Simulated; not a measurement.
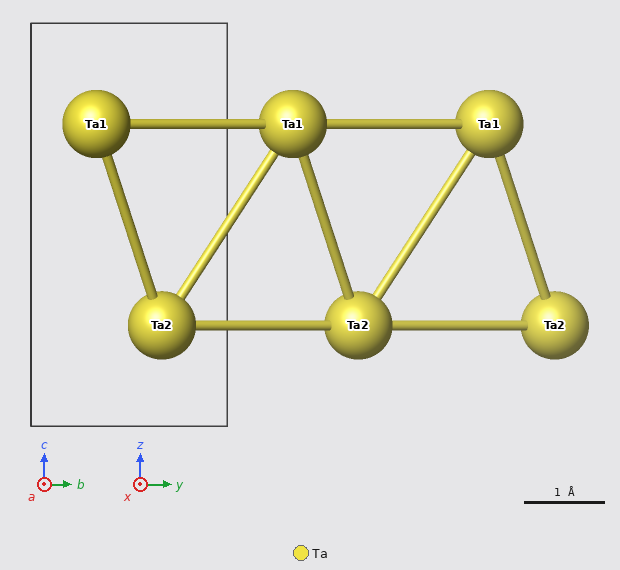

Energy scan for solid Ta (P6_3/mmc), in which the cell is strained along z alone, with the atoms kept at their fractional coordinates. x, y and z are the Cartesian axes of the input. The picture shows the reference cell. A ball-and-stick model of the cell of the calculation, repeated 3 × 3 × 1 with one cell outlined, seen along the a axis.

Computed with DFT PBEsol, scalar-relativistic, plane waves, PAW. Settings: plane-wave cutoff 420 eV; k-point mesh 24 × 24 × 12; occupations gaussian; smearing width 0.15 eV; no spin polarisation. Energies (free energies at the smearing named) are counted from the relaxed crystal.

```xyz
2
Lattice="2.8669 0.0000 0.0000 -1.4335 2.4828 0.0000 0.0000 0.0000 5.0914" Properties=species:S:1:pos:R:3 pbc="T T T"
Ta    1.4335    0.8276    3.8186
Ta    0.0000    1.6552    1.2729
```

> What energies does the calculation give (the strain: −0.0600, −0.0450, −0.0300, −0.0150, 0.0000, 0.0150, 0.0300, 0.0450, 0.0525, 0.0600)?

```
 strain  E − E(ref) (meV/atom)
−0.0600                   68.7
−0.0450                   38.0
−0.0300                   16.5
−0.0150                    4.0
 0.0000                    0.0
 0.0150                    4.1
 0.0300                   15.6
 0.0450                   33.9
 0.0525                   45.4
 0.0600                   58.4
```

Of the computed points the lowest is at the strain 0.00, 0.0 meV/atom. The curvature at zero strain, (1/V) d²E/dε², is about 320 GPa; it is C₃₃ with clamped ions. The distortion keeps the space group P6_3/mmc. At the strain −0.06 the cell of the drawing goes c 5.091 → 4.786 Å.

As a plot:

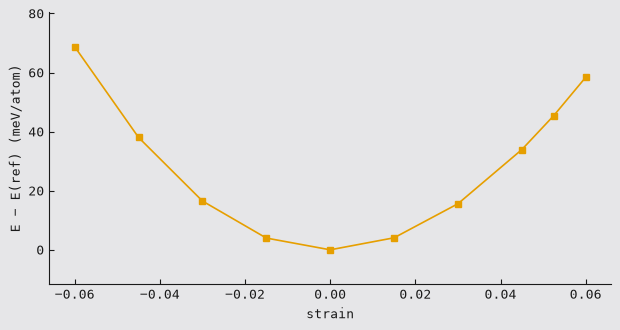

Timing: 10 of the runs behind this (PBEsol single point; inputs of 2 atoms) took 11 to 17 s of wall time each (median 12 s), on one thread of Arm Neoverse V1. Launch command: `dft run input.yaml --threads 1 --pin off --max-ram 2560MiB --backend cpu --events-out ev --progress --plain --runs-dir out`. The hosts were shared, so the times are rough. The program was a development build.
